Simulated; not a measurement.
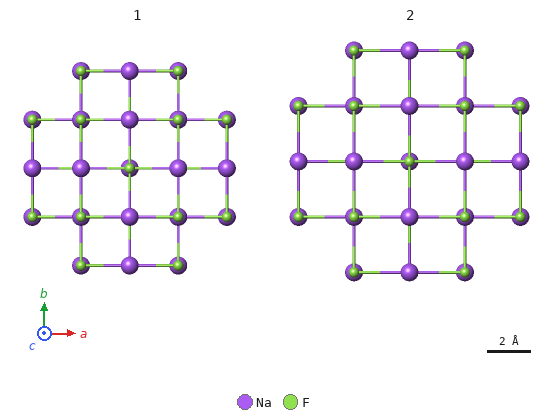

Two geometries of crystalline NaF (a generated structure, set up in Fm-3m), drawn at one scale. One is the start of a relaxation, the other its converged end. The picture is a ball-and-stick view of the conventional cell (4 times the calculation's cell), seen along the c axis. Lengths and directions refer to the drawn axes.

These are results of DFT PBEsol, scalar-relativistic, plane waves, PAW, not measurements. Set-up: plane-wave cutoff 420 eV; k-point mesh 8 × 8 × 8; occupations gaussian; smearing width 0.02 eV; no spin polarisation; cell and atoms relaxed; force threshold 0.01 eV/Å; at most 60 steps.

Q: Which of the two is the end point?

A: Structure 1 is the relaxed one. Case: Cs → Na, I → F on all its sites, cell and atoms relaxed. Over 6 accepted moves (8 points after the start) the energy falls by 211 meV per atom. All forces vanish by symmetry, so only the cell relaxes. Pressure: −7.83 GPa at the start and −0.01 GPa at the end. The SCF was repeated twice at an unchanged geometry on a basis and grid sized afresh for the cell, which shifted the energy by 2.7 meV per atom at most. No atom moves by more than 0.005 Å relative to the cell. The drawn cell changes as follows: a = b = c 5.281 → 4.629 Å (−12.3 %); the volume changes by −32.6 %. Among the contacts that change: Na–Na 3.734 → 3.273 Å, F–Na 2.640 → 2.315 Å. The space group stays Fm-3m (No. 225). The run took roughly 5 core-seconds on a shared host.
